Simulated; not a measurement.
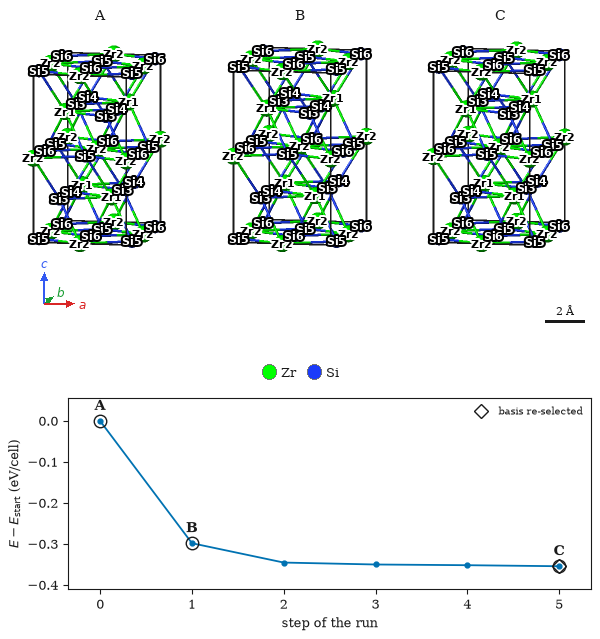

Frames of a relaxation of a crystal of ZrSi₂ (a generated structure, set up in Fddd) (coarse preliminary run), marked on the history of the run. A ball-and-stick model of the conventional cell (4 times the calculation's cell), seen slightly off an axis. Lengths and directions refer to the drawn axes.

Case: Ti → Zr on all its sites, cell and atoms relaxed.

Computed with DFT PBEsol, scalar-relativistic, plane waves, PAW.

Input file:
```yaml
crystal:
  lattice:
    - [0.0, 4.1981371766, 4.3592317536]
    - [2.4431930744, 0.0, 4.3592317536]
    - [2.4431930744, 4.1981371766, 0.0]
  atoms:
    - { symbol: Zr, position: [0.75, 0.75, 0.75] }
    - { symbol: Zr, position: [0.5, 0.5, 0.5] }
    - { symbol: Si, position: [0.0861670623, 0.4138329377, 0.0861670623] }
    - { symbol: Si, position: [0.4138329377, 0.0861670623, 0.4138329377] }
    - { symbol: Si, position: [0.1638329377, 0.8361670623, 0.1638329377] }
    - { symbol: Si, position: [0.8361670623, 0.1638329377, 0.8361670623] }
basis:
  ecutwfc: 420
kpoints:
  mp_grid: { grid: [6, 6, 6] }
hamiltonian:
  xc: pbesol
scf:
  occupations: { method: gaussian, width: 0.1 }
output:
  forces: true
  stress: true
  eigenvalues: true
relax:
  adjacent_minimum: "off"
  f_tol: 0.05
  max_steps: 60
  cell: { stress_tol: 0.5 }
```

Command:
```bash
dft run input.yaml --threads 1 --pin off --max-ram 2560MiB --backend cpu --events-out ev --progress --plain --runs-dir out
```

Q: What happens along the run?

A: The largest moves relative to the cell, 0.060 Å, are those of Si3, Si4, Si5 and Si6. Si4 goes along −b. Zr stays in place. The drawn cell changes as follows: a 4.886 → 5.072 Å (+3.8 %), b 8.396 → 8.606 Å (+2.5 %), c 8.718 → 8.902 Å (+2.1 %); the volume changes by +8.6 %. Near-neighbour distances that change, for instance: Zr1–Si3 2.823 → 2.954 Å, Zr1–Si5 2.601 → 2.684 Å, Zr1–Zr2 3.263 → 3.345 Å, Zr1–Si3 (another image) 2.804 → 2.873 Å. Bond angles that change, for instance: Zr2–Si5–Zr2 121.2° → 124.0°, Zr1–Si5–Zr1 147.7° → 145.2°. The space group stays Fddd (No. 70). After 4 accepted moves (5 points after the start) the energy has fallen by 0.354 eV per cell of the calculation. The largest force component goes from 0.32 to 0.0066 eV/Å. Pressure: 14.08 GPa at the start and 0.06 GPa at the end. The SCF was repeated once at an unchanged geometry on a basis and grid sized afresh for the cell, which shifted the energy by 2.5 meV per cell of the calculation at most. The run took 120 s on 1 thread of Intel(R) Xeon(R) Processor @ 2.50GHz (Skylake/Cascade Lake), on a shared host, peak memory 0.46 GiB. From step 0 to 1: Si atoms move most (0.03 Å), volume +12.2 %, energy −0.298 eV per cell of the calculation. From step 1 to 5: Si atoms move most (0.03 Å), volume −3.2 %, energy −56.1 meV per cell of the calculation.
